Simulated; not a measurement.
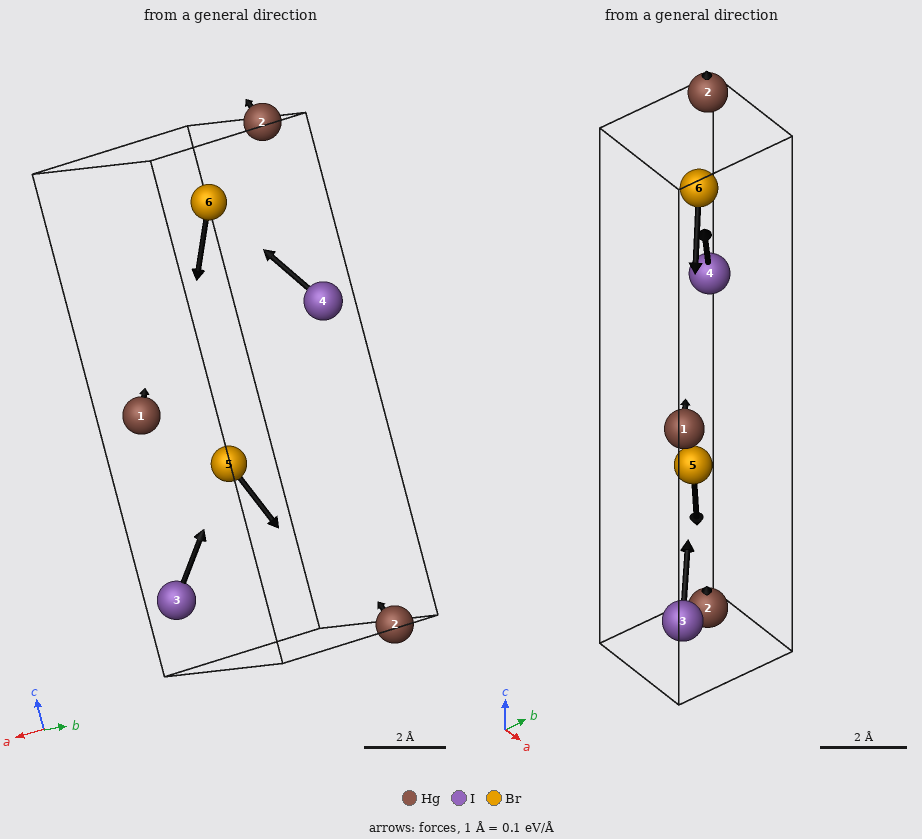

An orthographic spheres-only view of the structure, from two general directions. The parallelepiped is the simulation cell. The arrows are the computed forces on the atoms.

System: HgIBr. Results below were computed with DFT, PBE, plane waves, PAW; the settings were plane-wave cutoff 420 eV, the zone sampled with 6×6×2 points, Fermi-Dirac smearing of 0.02 eV, no spin polarisation.

Judging by the arrows, is the geometry relaxed?

No. The atoms still feel forces of up to about 0.16 eV/Å, above a usual threshold of 0.01 to 0.03 eV/Å.

The cell started as a structure listed in the Materials Project. Earlier steps of the study, as a rule a relaxation of our own, may have changed the cell and positions, so they can lie some per cent off the listed ones. It was run through an electronic-structure code as a DFT input.

The PBE single point behind this (6 atoms in its input) needed 9 s of wall time on 4 threads of Arm Neoverse V1. The host was shared, and the program was a development build.
